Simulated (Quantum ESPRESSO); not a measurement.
**Run report: Tc, band-structure run (part 1 of 3)**

Tc (P6₃/mmc, 2 atoms in the cell), computed with Kohn-Sham DFT of a periodic cell, PBE, spin-orbit coupling, PseudoDojo 0.4 FR PBE standard, no spin polarisation (Quantum ESPRESSO 7.5).

The structure derives from an entry of the Crystallography Open Database.

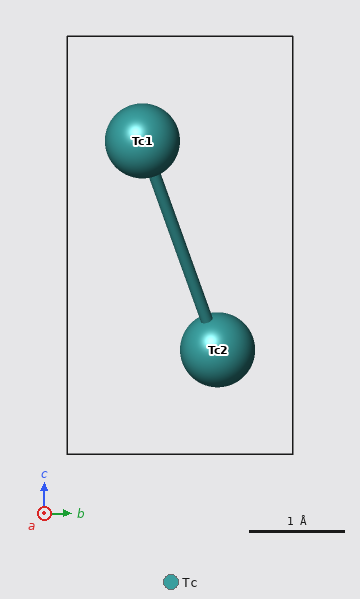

The structure as given in the input (ball-and-stick view of the cell of the calculation, along the a axis; atoms are numbered from 1 in the order of the input). An atom can appear more than once, as a periodic image.

### Summary

- outcome: converged
- space group (tolerance 0.01 Å): P6₃/mmc (194)
- electrons treated: 30
- free energy: −4617.3807 eV
- Fermi energy: 22.630 eV
- gap on the k-point mesh: none (metallic)
- pressure: 3.78 GPa
- largest force (length of the vector): under 0.001 eV/Å
- hardware: 1 thread of Arm Neoverse V2, 24 GiB of memory available, shared host
- wall time: 4.8 min
- peak memory: 0.3 GiB

### The input
```
&CONTROL
  calculation = 'scf'
  prefix = 'pwscf'
  outdir = './tmp'
  pseudo_dir = './pseudo'
  tprnfor = .true.
  tstress = .true.
  disk_io = 'low'
/
&SYSTEM
  ibrav = 0
  celldm(1) = 8
  nat = 2
  ntyp = 1
  ecutwfc = 84
  nbnd = 44
  occupations = 'smearing'
  smearing = 'fd'
  degauss = 0.00367493
  noncolin = .true.
  lspinorb = .true.
/
&ELECTRONS
  conv_thr = 4d-10
  electron_maxstep = 120
  mixing_beta = 0.5
/
ATOMIC_SPECIES
Tc    97.9072 Tc.upf
CELL_PARAMETERS alat
  0.6472311976843   0.0000000000000   0.0000000000000
 -0.3236155988422   0.5605186593237   0.0000000000000
  0.0000000000000   0.0000000000000   1.0388769370130
ATOMIC_POSITIONS crystal
Tc     0.6666666667    0.3333333333    0.7500000000
Tc     0.3333333333    0.6666666667    0.2500000000
K_POINTS automatic
11 11 6 0 0 0
```

### File bands.in
```
&CONTROL
  calculation = 'bands'
  prefix = 'pwscf'
  outdir = './tmp'
  pseudo_dir = './pseudo'
  disk_io = 'low'
  verbosity = 'high'
/
&SYSTEM
  ibrav = 0
  celldm(1) = 8
  nat = 2
  ntyp = 1
  ecutwfc = 84
  nbnd = 44
  occupations = 'smearing'
  smearing = 'fd'
  degauss = 0.00367493
  noncolin = .true.
  lspinorb = .true.
/
&ELECTRONS
  conv_thr = 1d-08
  electron_maxstep = 120
  mixing_beta = 0.5
  diago_full_acc = .true.
  startingwfc = 'random'
/
ATOMIC_SPECIES
Tc    97.9072 Tc.upf
CELL_PARAMETERS alat
  0.6472311976843   0.0000000000000   0.0000000000000
 -0.3236155988422   0.5605186593237   0.0000000000000
  0.0000000000000   0.0000000000000   1.0388769370130
ATOMIC_POSITIONS crystal
Tc     0.6666666667    0.3333333333    0.7500000000
Tc     0.3333333333    0.6666666667    0.2500000000
K_POINTS crystal
60
 0.0000000000  0.0000000000  0.0000000000 1
 0.0714285714  0.0000000000  0.0000000000 1
 0.1428571429  0.0000000000  0.0000000000 1
 0.2142857143  0.0000000000  0.0000000000 1
 0.2857142857  0.0000000000  0.0000000000 1
 0.3571428571  0.0000000000  0.0000000000 1
 0.4285714286  0.0000000000  0.0000000000 1
 0.5000000000  0.0000000000  0.0000000000 1
 0.4583333333  0.0833333333  0.0000000000 1
 0.4166666667  0.1666666667  0.0000000000 1
 0.3750000000  0.2500000000  0.0000000000 1
 0.3333333333  0.3333333333  0.0000000000 1
 0.2962962963  0.2962962963  0.0000000000 1
 0.2592592593  0.2592592593  0.0000000000 1
 0.2222222222  0.2222222222  0.0000000000 1
 0.1851851852  0.1851851852  0.0000000000 1
 0.1481481481  0.1481481481  0.0000000000 1
 0.1111111111  0.1111111111  0.0000000000 1
 0.0740740741  0.0740740741  0.0000000000 1
 0.0370370370  0.0370370370  0.0000000000 1
 0.0000000000  0.0000000000  0.0000000000 1
 0.0000000000  0.0000000000  0.1250000000 1
 0.0000000000  0.0000000000  0.2500000000 1
 0.0000000000  0.0000000000  0.3750000000 1
 0.0000000000  0.0000000000  0.5000000000 1
 0.0625000000  0.0000000000  0.5000000000 1
 0.1250000000  0.0000000000  0.5000000000 1
 0.1875000000  0.0000000000  0.5000000000 1
 0.2500000000  0.0000000000  0.5000000000 1
 0.3125000000  0.0000000000  0.5000000000 1
 0.3750000000  0.0000000000  0.5000000000 1
 0.4375000000  0.0000000000  0.5000000000 1
 0.5000000000  0.0000000000  0.5000000000 1
 0.4666666667  0.0666666667  0.5000000000 1
 0.4333333333  0.1333333333  0.5000000000 1
 0.4000000000  0.2000000000  0.5000000000 1
 0.3666666667  0.2666666667  0.5000000000 1
 0.3333333333  0.3333333333  0.5000000000 1
 0.3030303030  0.3030303030  0.5000000000 1
 0.2727272727  0.2727272727  0.5000000000 1
 0.2424242424  0.2424242424  0.5000000000 1
 0.2121212121  0.2121212121  0.5000000000 1
 0.1818181818  0.1818181818  0.5000000000 1
 0.1515151515  0.1515151515  0.5000000000 1
 0.1212121212  0.1212121212  0.5000000000 1
 0.0909090909  0.0909090909  0.5000000000 1
 0.0606060606  0.0606060606  0.5000000000 1
 0.0303030303  0.0303030303  0.5000000000 1
 0.0000000000  0.0000000000  0.5000000000 1
 0.5000000000  0.0000000000  0.5000000000 1
 0.5000000000  0.0000000000  0.4000000000 1
 0.5000000000  0.0000000000  0.3000000000 1
 0.5000000000  0.0000000000  0.2000000000 1
 0.5000000000  0.0000000000  0.1000000000 1
 0.5000000000  0.0000000000  0.0000000000 1
 0.3333333333  0.3333333333  0.0000000000 1
 0.3333333333  0.3333333333  0.1250000000 1
 0.3333333333  0.3333333333  0.2500000000 1
 0.3333333333  0.3333333333  0.3750000000 1
 0.3333333333  0.3333333333  0.5000000000 1
```

Launch command:
```bash
OMP_NUM_THREADS=1 pw.x -in pw.in > pw.out
OMP_NUM_THREADS=1 pw.x -in bands.in > bands.out
```

### Log
```
This program is part of the open-source Quantum ESPRESSO suite
     for quantum simulation of materials; please cite
         "P. Giannozzi et al., J. Phys.:Condens. Matter 21 395502 (2009);
         "P. Giannozzi et al., J. Phys.:Condens. Matter 29 465901 (2017);
         "P. Giannozzi et al., J. Chem. Phys. 152 154105 (2020);
          URL
     in publications or presentations arising from this work. More details at

     Message from routine setup:
     using ibrav=0 with symmetry is DISCOURAGED, use correct ibrav instead

     G-vector sticks info
     --------------------
     sticks:   dense  smooth     PW     G-vecs:    dense   smooth      PW
     Sum         625     625    187                20029    20029    3285

     Using Slab Decomposition

     bravais-lattice index     =            0
     lattice parameter (alat)  =       8.0000  a.u.
     unit-cell volume          =     192.9672 (a.u.)^3
     number of atoms/cell      =            2
     number of atomic types    =            1
     number of electrons       =        30.00
     number of Kohn-Sham states=           44
     kinetic-energy cutoff     =      84.0000  Ry
     charge density cutoff     =     336.0000  Ry
     scf convergence threshold =      4.0E-10
     mixing beta               =       0.5000
     number of iterations used =            8  plain     mixing
     Exchange-correlation= PBE
                           (   1   4   3   4   0   0   0)
     Non magnetic calculation with spin-orbit

     celldm(1)=   8.000000  celldm(2)=   0.000000  celldm(3)=   0.000000
     celldm(4)=   0.000000  celldm(5)=   0.000000  celldm(6)=   0.000000

     crystal axes: (cart. coord. in units of alat)
               a(1) = (   0.647231   0.000000   0.000000 )
               a(2) = (  -0.323616   0.560519   0.000000 )
               a(3) = (   0.000000   0.000000   1.038877 )

     reciprocal axes: (cart. coord. in units 2 pi/alat)
               b(1) = (  1.545043  0.892031 -0.000000 )
               b(2) = (  0.000000  1.784062  0.000000 )
               b(3) = (  0.000000 -0.000000  0.962578 )

     PseudoPot. # 1 for Tc read from file:
     Tc.upf
     Pseudo is Norm-conserving + core correction, Zval = 15.0
     Generated using ONCVPSP code by D. R. Hamann
     Using radial grid of 1492 points, 10 beta functions with:
                l(1) =   0
                l(2) =   0
                l(3) =   1
                l(4) =   1
                l(5) =   1
                l(6) =   1
                l(7) =   2
                l(8) =   2
                l(9) =   2
               l(10) =   2

     atomic species   valence    mass     pseudopotential
     Tc               15.00    97.90720     Tc( 1.00)

     24 Sym. Ops., with inversion, found (12 have fractional translation)

   Cartesian axes

     site n.     atom                  positions (alat units)
         1        Tc     tau(   1) = (   0.3236156   0.1868396   0.7791577  )
         2        Tc     tau(   2) = (  -0.0000000   0.3736791   0.2597192  )

     number of k points=    64  Fermi-Dirac smearing, width (Ry)=  0.0037
                       cart. coord. in units 2pi/alat
        k(    1) = (   0.0000000   0.0000000   0.0000000), wk =   0.0013774
        k(    2) = (   0.0000000   0.0000000   0.1604297), wk =   0.0027548
        k(    3) = (   0.0000000   0.0000000   0.3208593), wk =   0.0027548
        k(    4) = (   0.0000000   0.0000000  -0.4812890), wk =   0.0013774
        k(    5) = (   0.0000000   0.1621874   0.0000000), wk =   0.0082645
        k(    6) = (   0.0000000   0.1621874   0.1604297), wk =   0.0165289
        k(    7) = (   0.0000000   0.1621874   0.3208593), wk =   0.0165289
        k(    8) = (   0.0000000   0.1621874  -0.4812890), wk =   0.0082645
        k(    9) = (   0.0000000   0.3243749   0.0000000), wk =   0.0082645
        k(   10) = (   0.0000000   0.3243749   0.1604297), wk =   0.0165289
        k(   11) = (   0.0000000   0.3243749   0.3208593), wk =   0.0165289
        k(   12) = (   0.0000000   0.3243749  -0.4812890), wk =   0.0082645
        k(   13) = (   0.0000000   0.4865623   0.0000000), wk =   0.0082645
        k(   14) = (   0.0000000   0.4865623   0.1604297), wk =   0.0165289
        k(   15) = (   0.0000000   0.4865623   0.3208593), wk =   0.0165289
        k(   16) = (   0.0000000   0.4865623  -0.4812890), wk =   0.0082645
        k(   17) = (   0.0000000   0.6487498   0.0000000), wk =   0.0082645
        k(   18) = (   0.0000000   0.6487498   0.1604297), wk =   0.0165289
        k(   19) = (   0.0000000   0.6487498   0.3208593), wk =   0.0165289
        k(   20) = (   0.0000000   0.6487498  -0.4812890), wk =   0.0082645
        k(   21) = (   0.0000000   0.8109372   0.0000000), wk =   0.0082645
        k(   22) = (   0.0000000   0.8109372   0.1604297), wk =   0.0165289
        k(   23) = (   0.0000000   0.8109372   0.3208593), wk =   0.0165289
        k(   24) = (   0.0000000   0.8109372  -0.4812890), wk =   0.0082645
        k(   25) = (   0.1404585   0.2432812   0.0000000), wk =   0.0082645
        k(   26) = (   0.1404585   0.2432812   0.1604297), wk =   0.0165289
        k(   27) = (   0.1404585   0.2432812   0.3208593), wk =   0.0165289
        k(   28) = (   0.1404585   0.2432812  -0.4812890), wk =   0.0082645
        k(   29) = (   0.1404585   0.4054686   0.0000000), wk =   0.0165289
        k(   30) = (   0.1404585   0.4054686   0.1604297), wk =   0.0330579
        k(   31) = (   0.1404585   0.4054686   0.3208593), wk =   0.0330579
        k(   32) = (   0.1404585   0.4054686  -0.4812890), wk =   0.0165289
        k(   33) = (   0.1404585   0.5676561   0.0000000), wk =   0.0165289
        k(   34) = (   0.1404585   0.5676561   0.1604297), wk =   0.0330579
        k(   35) = (   0.1404585   0.5676561   0.3208593), wk =   0.0330579
        k(   36) = (   0.1404585   0.5676561  -0.4812890), wk =   0.0165289
        k(   37) = (   0.1404585   0.7298435   0.0000000), wk =   0.0165289
        k(   38) = (   0.1404585   0.7298435   0.1604297), wk =   0.0330579
        k(   39) = (   0.1404585   0.7298435   0.3208593), wk =   0.0330579
        k(   40) = (   0.1404585   0.7298435  -0.4812890), wk =   0.0165289
        k(   41) = (   0.1404585   0.8920310   0.0000000), wk =   0.0082645
        k(   42) = (   0.1404585   0.8920310   0.1604297), wk =   0.0165289
        k(   43) = (   0.1404585   0.8920310   0.3208593), wk =   0.0165289
        k(   44) = (   0.1404585   0.8920310  -0.4812890), wk =   0.0082645
        k(   45) = (   0.2809169   0.4865623   0.0000000), wk =   0.0082645
        k(   46) = (   0.2809169   0.4865623   0.1604297), wk =   0.0165289
        k(   47) = (   0.2809169   0.4865623   0.3208593), wk =   0.0165289
        k(   48) = (   0.2809169   0.4865623  -0.4812890), wk =   0.0082645
        k(   49) = (   0.2809169   0.6487498   0.0000000), wk =   0.0165289
        k(   50) = (   0.2809169   0.6487498   0.1604297), wk =   0.0330579
        k(   51) = (   0.2809169   0.6487498   0.3208593), wk =   0.0330579
        k(   52) = (   0.2809169   0.6487498  -0.4812890), wk =   0.0165289
        k(   53) = (   0.2809169   0.8109372   0.0000000), wk =   0.0165289
        k(   54) = (   0.2809169   0.8109372   0.1604297), wk =   0.0330579
        k(   55) = (   0.2809169   0.8109372   0.3208593), wk =   0.0330579
        k(   56) = (   0.2809169   0.8109372  -0.4812890), wk =   0.0165289
        k(   57) = (   0.4213754   0.7298435   0.0000000), wk =   0.0082645
        k(   58) = (   0.4213754   0.7298435   0.1604297), wk =   0.0165289
        k(   59) = (   0.4213754   0.7298435   0.3208593), wk =   0.0165289
        k(   60) = (   0.4213754   0.7298435  -0.4812890), wk =   0.0082645
        k(   61) = (   0.4213754   0.8920310   0.0000000), wk =   0.0082645
        k(   62) = (   0.4213754   0.8920310   0.1604297), wk =   0.0165289
        k(   63) = (   0.4213754   0.8920310   0.3208593), wk =   0.0165289
        k(   64) = (   0.4213754   0.8920310  -0.4812890), wk =   0.0082645

     Dense  grid:    20029 G-vectors     FFT dimensions: (  32,  32,  50)

     Initial potential from superposition of free atoms

     starting charge      29.9986, renormalised to      30.0000
     Starting wfcs are   40 randomized atomic wfcs +    4 random wfcs

     Self-consistent Calculation

     iteration #  1     ecut=    84.00 Ry     beta= 0.50
     Davidson diagonalization with overlap
     ethr =  1.00E-02,  avg # of iterations =  3.6

     Threshold (ethr) on eigenvalues was too large:
     Diagonalizing with lowered threshold

     Davidson diagonalization with overlap
     ethr =  1.76E-04,  avg # of iterations =  2.3

     total energy              =    -339.35928686 Ry
     estimated scf accuracy    <       0.05863825 Ry

     iteration #  2     ecut=    84.00 Ry     beta= 0.50
     Davidson diagonalization with overlap
     ethr =  1.95E-04,  avg # of iterations =  2.0

     total energy              =    -339.37114473 Ry
     estimated scf accuracy    <       0.00079260 Ry

     iteration #  3     ecut=    84.00 Ry     beta= 0.50
     Davidson diagonalization with overlap
     ethr =  2.64E-06,  avg # of iterations =  5.2

     total energy              =    -339.37121468 Ry
     estimated scf accuracy    <       0.00017495 Ry

     iteration #  4     ecut=    84.00 Ry     beta= 0.50
     Davidson diagonalization with overlap
     ethr =  5.83E-07,  avg # of iterations =  1.3

     total energy              =    -339.37122320 Ry
     estimated scf accuracy    <       0.00000667 Ry

     iteration #  5     ecut=    84.00 Ry     beta= 0.50
     Davidson diagonalization with overlap
     ethr =  2.22E-08,  avg # of iterations =  2.0

     total energy              =    -339.37122473 Ry
     estimated scf accuracy    <       0.00000070 Ry

     iteration #  6     ecut=    84.00 Ry     beta= 0.50
     Davidson diagonalization with overlap
     ethr =  2.35E-09,  avg # of iterations =  2.0

     total energy              =    -339.37122490 Ry
     estimated scf accuracy    <          9.2E-09 Ry

     iteration #  7     ecut=    84.00 Ry     beta= 0.50
     Davidson diagonalization with overlap
     ethr =  3.08E-11,  avg # of iterations =  2.0

     total energy              =    -339.37122490 Ry
     estimated scf accuracy    <          9.9E-10 Ry

     iteration #  8     ecut=    84.00 Ry     beta= 0.50
     Davidson diagonalization with overlap
     ethr =  3.30E-12,  avg # of iterations =  2.0

     total energy              =    -339.37122490 Ry
     estimated scf accuracy    <          4.0E-10 Ry

     iteration #  9     ecut=    84.00 Ry     beta= 0.50
     Davidson diagonalization with overlap
     ethr =  1.34E-12,  avg # of iterations =  2.0

     End of self-consistent calculation

          k = 0.0000 0.0000 0.0000 (  2527 PWs)   bands (ev):

   -44.1504 -44.1504 -43.9091 -43.9091 -18.1375 -18.1375 -17.5461 -17.5461
   -15.4307 -15.4307 -14.7366 -14.7366 -14.5391 -14.5391 -14.5089 -14.5089
    15.3239  15.3239  17.2024  17.2024  20.9715  20.9715  21.1275  21.1275
    21.1852  21.1852  21.6696  21.6696  21.9102  21.9102  22.4709  22.4709
    22.5939  22.5939  24.2935  24.2935  25.1033  25.1033  25.2540  25.2540
    33.7258  33.7258  37.0194  37.0194

          k = 0.0000 0.0000 0.1604 (  2484 PWs)   bands (ev):

   -44.1346 -44.1346 -43.9256 -43.9256 -18.0926 -18.0926 -17.5806 -17.5806
   -15.3789 -15.3789 -14.7235 -14.7235 -14.5811 -14.5811 -14.5524 -14.5524
    15.6260  15.6260  17.2923  17.2923  20.8552  20.8552  20.9529  20.9529
    21.0594  21.0594  21.5104  21.5104  21.7269  21.7269  22.8677  22.8677
    22.9573  22.9573  23.4500  23.4500  25.1242  25.1242  25.2529  25.2529
    34.8677  34.8677  36.5023  36.5023

          k = 0.0000 0.0000 0.3209 (  2502 PWs)   bands (ev):
```
